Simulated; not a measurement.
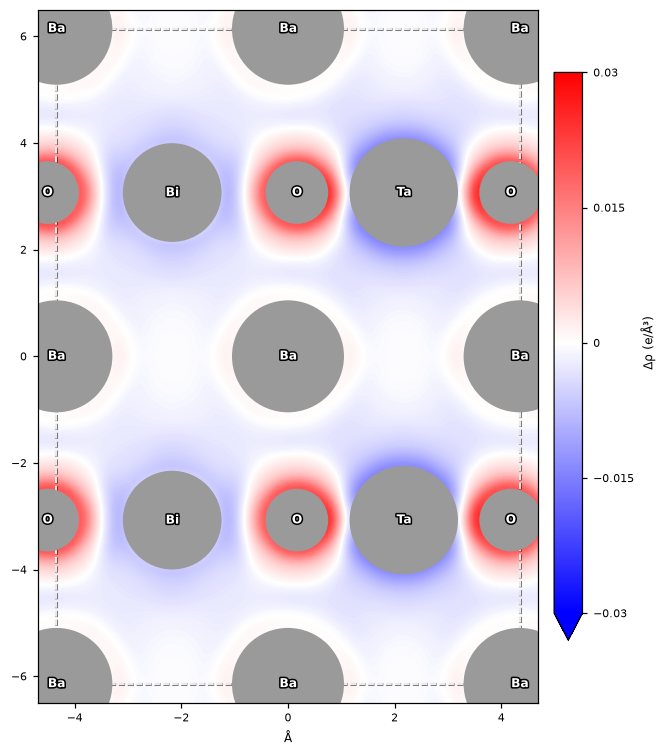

Ba$_{2}$TaBiO$_{6}$: difference of two self-consistent densities at the same geometry, ρ(r2SCAN) − ρ(PBE), on the (110) plane of the conventional cell. Grey discs cover the cores, where the PAW densities can't be compared. Cores are masked to 1.0 Å (Ba), 1.0 Å (Ta), 0.9 Å (Bi) and 0.6 Å (O).

Space group Fm-3m. Spin-orbit coupling, left out here, splits and shifts the levels of such heavy elements, by tenths of an eV up to several eV. The cell comes from a database of computed structures, not from a measurement.

Both runs: unnamed code, scalar-relativistic, plane waves and PAW, same cutoff, k-points and PAW files (made with PBE).

Question: How does the change of level move the electrons?

Answer: Against PBE, and outside the masked cores, the largest gain lies at the edge of the masked core of O, and the largest loss lies at the edge of the masked core of Ta. Bader charges are Ba +1.57, Ta +2.87, Bi +1.86 and O −1.31 e with PBE and Ba +1.62, Ta +2.98, Bi +1.94 and O −1.36 e with r2SCAN. At this volume the pressure is −1 GPa with PBE and −4 GPa with r2SCAN. The gap on the mesh is 2.67 eV with PBE and 3.04 eV with r2SCAN.

Run times: 110 s (r2SCAN) and 100 s (base cell), on 2 threads of Intel(R) Xeon(R) Processor @ 2.50GHz (Skylake/Cascade Lake), with other jobs on the host.
